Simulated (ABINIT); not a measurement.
**NMR shielding calculation, with input and output: CsBr (part 1 of 2)**

- system: CsBr (Pm-3m, 2 atoms in the cell)
- method: Kohn-Sham DFT of a periodic cell, PBE, JTH PAW PBE v2.0, no spin polarisation (ABINIT 10.8.3)

The structure derives from a Materials Project entry.

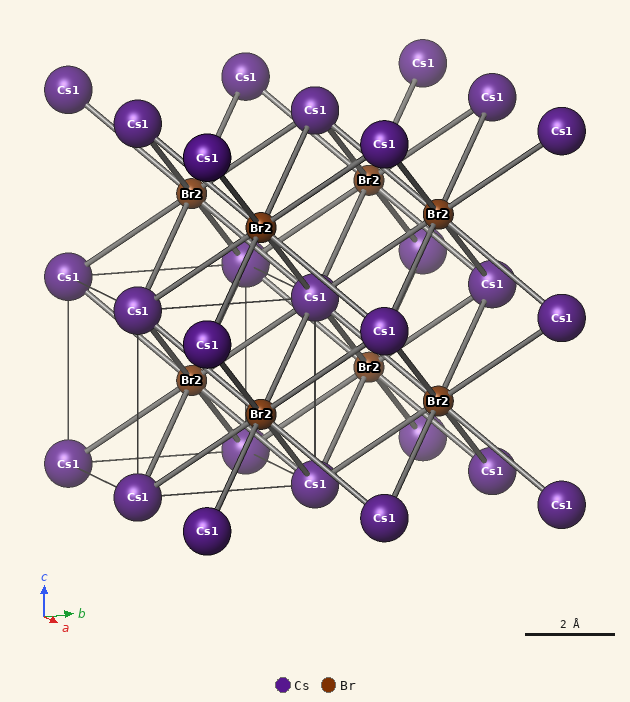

**Figure 1.** The structure as given in the input (ball-and-stick view of the cell of the calculation, repeated 2 × 2 × 2, seen slightly off an axis; atoms are numbered from 1 in the order of the input). Near neighbours in the crystal (not all of them lie inside the picture): Cs has 8 Br at 3.75 Å; Br has 8 Cs at 3.75 Å.

The input:
```
# Datasets
ndtset 2

# Pseudopotentials
pp_dirpath "./"
pseudos "Cs.GGA_PBE-JTH.xml, Br.GGA_PBE-JTH.xml"

# Structure
acell 3*1.0 Angstrom
rprim
     4.3256222200     0.0000000000     0.0000000000
     0.0000000000     4.3256222200     0.0000000000
     0.0000000000     0.0000000000     4.3256222200
ntypat 2
znucl 55 35
natom 2
typat 1 2
xred
            0.0            0.0            0.0
            1/2            1/2            1/2

# Plane-wave basis
ecut 16.0
pawecutdg 32.0
pawxcdev 0

# k points
kptopt 3
ngkpt 4 4 4
nshiftk 1
shiftk 0.5 0.5 0.5
istwfk *1

# Exchange and correlation
ixc 11

# Bands and occupations
nband 8
occopt 1

# SCF cycle
nstep 80
diemac 6.0

# Output
prteig 0
prtebands 0
prtden 0
prtpot 0

# Orbital magnetism
nsym 1
symmorphi 0
usexcnhat 0
pawcpxocc 2
optforces 0
optstress 0

# Dataset 1: ground state with a unit dipole along x
nucdipmom1
  0.0 0.0 0.0
  1.0 0.0 0.0
tolvrs1 1.0e-11

# Dataset 2: k derivatives and orbital moment
nucdipmom2
  0.0 0.0 0.0
  1.0 0.0 0.0
getwfk2 1
iscf2 -3
rfddk2 1
rfdir2 1 1 1
nqpt2 1
qpt2 0.0 0.0 0.0
tolwfr2 1.0e-18
orbmag2 2
prtwf2 0
```

Machine: 1 thread of Arm Neoverse V1, 24 GiB of memory available, shared host.

Launched with:
```bash
abinit run.abi > log 2>&1
```

What the program printed:
```
.Version 10.8.3 of ABINIT
 DATASET    1 : space group P1 (#  1); Bravais aP (primitive triclinic)
================================================================================
 Values of the parameters that define the memory need for DATASET  1.
     intxc =       0    ionmov =       0      iscf =      17    lmnmax =      18
     lnmax =       6     mgfft =      30  mpssoang =       3    mqgrid =    3001
     natom =       2  nloc_mem =       2    nspden =       1   nspinor =       1
    nsppol =       1      nsym =       1    n1xccc =       1    ntypat =       2
    occopt =       1   xclevel =       2
       mpw =        1683          nfft =       27000          nkpt =          64
 PAW method is used; the additional fine FFT grid is defined by:
   mgfftf=        45    nfftf =     91125
================================================================================
================================================================================

 DATASET    2 : space group P1 (#  1); Bravais aP (primitive triclinic)
================================================================================
 Values of the parameters that define the memory need for DATASET  2 (RF).
     intxc =       0      iscf =      -3    lmnmax =      18     lnmax =       6
     mgfft =      30  mpssoang =       3    mqgrid =    3001     natom =       2
  nloc_mem =       2    nspden =       1   nspinor =       1    nsppol =       1
      nsym =       1    n1xccc =       1    ntypat =       2    occopt =       1
   xclevel =       2
      nfft =       27000          nkpt =          64
================================================================================
================================================================================

--------------------------------------------------------------------------------
------------- Echo of variables that govern the present computation ------------
--------------------------------------------------------------------------------
 -outvars: echo values of preprocessed input variables --------
            acell      1.8897261259E+00  1.8897261259E+00  1.8897261259E+00 Bohr
              amu      1.32905430E+02  7.99040000E+01
           diemac      6.00000000E+00
             ecut      1.60000000E+01 Hartree
           getwfk1          0
           getwfk2          1
             iscf1         17
             iscf2         -3
              ixc          11
           jdtset        1    2
                       outvar_i_n : Printing only first  50 k-points.
           kptopt           3
         kptrlatt        4    0    0      0    4    0      0    0    4
          kptrlen      3.26969653E+01
            natom           2
            nband           8
           ndtset           2
            ngfft          30      30      30
          ngfftdg          45      45      45
             nkpt          64
             nqpt1          0
             nqpt2          1
            nstep          80
             nsym           1
           ntypat           2
        nucdipmom      0.0000000000E+00  0.0000000000E+00  0.0000000000E+00
                       1.0000000000E+00  0.0000000000E+00  0.0000000000E+00
        optdriver1          0
        optdriver2          1
        optforces           0
        optstress           0
           orbmag1          0
           orbmag2          2
        pawcpxocc           2
        pawecutdg      3.20000000E+01 Hartree
         pawxcdev           0
           prtden           0
        prtebands           0
           prteig           0
            prtwf1          1
            prtwf2          0
            rfddk1          0
            rfddk2          1
            rprim      4.3256222200E+00  0.0000000000E+00  0.0000000000E+00
                       0.0000000000E+00  4.3256222200E+00  0.0000000000E+00
                       0.0000000000E+00  0.0000000000E+00  4.3256222200E+00
           shiftk      5.00000000E-01  5.00000000E-01  5.00000000E-01
          spgroup           1
        symmorphi           0
           tolvrs1     1.00000000E-11
           tolvrs2     0.00000000E+00
           tolwfr1     0.00000000E+00
           tolwfr2     1.00000000E-18
            typat      1  2
        usexcnhat           0
           useylm           1
                       outvars : Printing only first  50 k-points.
           xangst      0.0000000000E+00  0.0000000000E+00  0.0000000000E+00
                       2.1628111100E+00  2.1628111100E+00  2.1628111100E+00
            xcart      0.0000000000E+00  0.0000000000E+00  0.0000000000E+00
                       4.0871206600E+00  4.0871206600E+00  4.0871206600E+00
             xred      0.0000000000E+00  0.0000000000E+00  0.0000000000E+00
                       5.0000000000E-01  5.0000000000E-01  5.0000000000E-01
            znucl       55.00000   35.00000

================================================================================

 chkinp: Checking input parameters for consistency, jdtset=   1.

 chkinp: Checking input parameters for consistency, jdtset=   2.

================================================================================
== DATASET  1 ==================================================================

--- !DatasetInfo
iteration_state: {dtset: 1, }
dimensions: {natom: 2, nkpt: 64, mband: 8, nsppol: 1, nspinor: 1, nspden: 1, mpw: 1683, }
cutoff_energies: {ecut:  16.0, pawecutdg:  32.0, }
electrons: {nelect:   1.60000000E+01, charge:   0.00000000E+00, occopt:   1.00000000E+00, tsmear:   1.00000000E-02, }
meta: {optdriver: 0, ionmov: 0, optcell: 0, iscf: 17, paral_kgb: 0, }
...

 Exchange-correlation functional for the present dataset will be:
  GGA: Perdew-Burke-Ernzerhof functional - ixc=11
  J.P.Perdew, K.Burke, M.Ernzerhof, PRL 77, 3865 (1996)

 Real(R)+Recip(G) space primitive vectors, cartesian coordinates (Bohr,Bohr^-1):
 R(1)=  8.1742413  0.0000000  0.0000000  G(1)=  0.1223355  0.0000000  0.0000000
 R(2)=  0.0000000  8.1742413  0.0000000  G(2)=  0.0000000  0.1223355  0.0000000
 R(3)=  0.0000000  0.0000000  8.1742413  G(3)=  0.0000000  0.0000000  0.1223355
 Unit cell volume ucvol=  5.4618826E+02 bohr^3
 Angles (23,13,12)=  9.00000000E+01  9.00000000E+01  9.00000000E+01 degrees

 Coarse grid specifications (used for wave-functions):

 getcut: wavevector=  0.0000  0.0000  0.0000  ngfft=  30  30  30
         ecut(hartree)=     16.000   => boxcut(ratio)=   2.03821

 Fine grid specifications (used for densities):

 getcut: wavevector=  0.0000  0.0000  0.0000  ngfft=  45  45  45
         ecut(hartree)=     32.000   => boxcut(ratio)=   2.11381

--- Pseudopotential description ------------------------------------------------
- pspini: atom type   1  psp file is ./Cs.GGA_PBE-JTH.xml
 Pseudopotential format is: paw10
 basis_size (lnmax)=  6 (lmn_size= 18), orbitals=   0   0   1   1   2   2
 Spheres core radius: rc_sph= 2.20660278
 Shapefunction is SIN type: shapef(r)=[sin(pi*r/rshp)/(pi*r/rshp)]**2
 Radius for shape functions =  2.00394208
 Compensation charge density is not taken into account in XC energy/potential

- pspini: atom type   2  psp file is ./Br.GGA_PBE-JTH.xml
 Pseudopotential format is: paw10
 basis_size (lnmax)=  4 (lmn_size=  8), orbitals=   0   0   1   1
 Spheres core radius: rc_sph= 2.20918964
 Shapefunction is BESSEL type: shapef(r,l)=aa(1,l)*jl(q(1,l)*r)+aa(2,l)*jl(q(2,l)*r)
 Radius for shape functions =  2.00422552
 Compensation charge density is not taken into account in XC energy/potential

   1.32350113E+03                                ecore*ucvol(ha*bohr**3)
--------------------------------------------------------------------------------

================================================================================

--- !BeginCycle
iteration_state: {dtset: 1, }
solver: {iscf: 17, nstep: 80, nline: 4, wfoptalg: 10, }
tolerances: {tolvrs: 1.00E-11, }
...

     iter   Etot(hartree)      deltaE(h)  residm     nres2
 ETOT  1  -34.175532695109    -3.418E+01 1.011E-01 6.479E-01
 ETOT  2  -34.182945868309    -7.413E-03 2.242E-07 1.068E-01
 ETOT  3  -34.182696054932     2.498E-04 3.627E-06 3.733E-02
 ETOT  4  -34.182717665421    -2.161E-05 4.354E-06 1.165E-03
 ETOT  5  -34.182741962217    -2.430E-05 2.591E-08 3.036E-05
 ETOT  6  -34.182742683217    -7.210E-07 7.559E-10 2.240E-06
 ETOT  7  -34.182742769691    -8.647E-08 1.583E-10 1.677E-07
 ETOT  8  -34.182742776718    -7.027E-09 1.427E-11 1.654E-08
 ETOT  9  -34.182742777219    -5.010E-10 1.656E-12 7.662E-10
 ETOT 10  -34.182742777240    -2.077E-11 4.954E-14 6.454E-11
 ETOT 11  -34.182742777242    -2.075E-12 4.073E-15 3.791E-12

 At SCF step   11       nres2   =  3.79E-12 < tolvrs=  1.00E-11 =>converged.

--- !ResultsGS
iteration_state: {dtset: 1, }
comment   : Summary of ground state results
lattice_vectors:
- [  8.1742413,   0.0000000,   0.0000000, ]
- [  0.0000000,   8.1742413,   0.0000000, ]
- [  0.0000000,   0.0000000,   8.1742413, ]
lattice_lengths: [   8.17424,    8.17424,    8.17424, ]
lattice_angles: [ 90.000,  90.000,  90.000, ] # degrees, (23, 13, 12)
lattice_volume:   5.4618826E+02
convergence: {deltae: -2.075E-12, res2:  3.791E-12, residm:  4.073E-15, diffor:  0.000E+00, }
etotal    :  -3.41827428E+01
entropy   :   0.00000000E+00
fermie    :  -5.03997442E-02
cartesian_stress_tensor: null
pressure_GPa: null
xred      :
- [  0.0000E+00,   0.0000E+00,   0.0000E+00, Cs]
- [  5.0000E-01,   5.0000E-01,   5.0000E-01, Br]
cartesian_forces: null
force_length_stats: {min: null, max: null, mean: null, }
...

 Integrated electronic density in atomic spheres:
 ------------------------------------------------
 Atom  Sphere_radius  Integrated_density
    1        2.20660          5.36331735
    2        2.20919          4.96317133

================================================================================

 ----iterations are completed or convergence reached----

 Mean square residual over all n,k,spin=   15.925E-16; max=  40.729E-16
 reduced coordinates (array xred) for    2 atoms
       0.000000000000      0.000000000000      0.000000000000
       0.500000000000      0.500000000000      0.500000000000
 rms dE/dt=  0.0000E+00; max dE/dt=  0.0000E+00; dE/dt below (all hartree)
    1       0.000000000000      0.000000000000      0.000000000000
    2       0.000000000000      0.000000000000      0.000000000000
```

Cost: the ABINIT run behind this (2 atoms in its input) took 3 min of wall time on one thread of Arm Neoverse V1. The machine was shared with other jobs, which can slow a run.
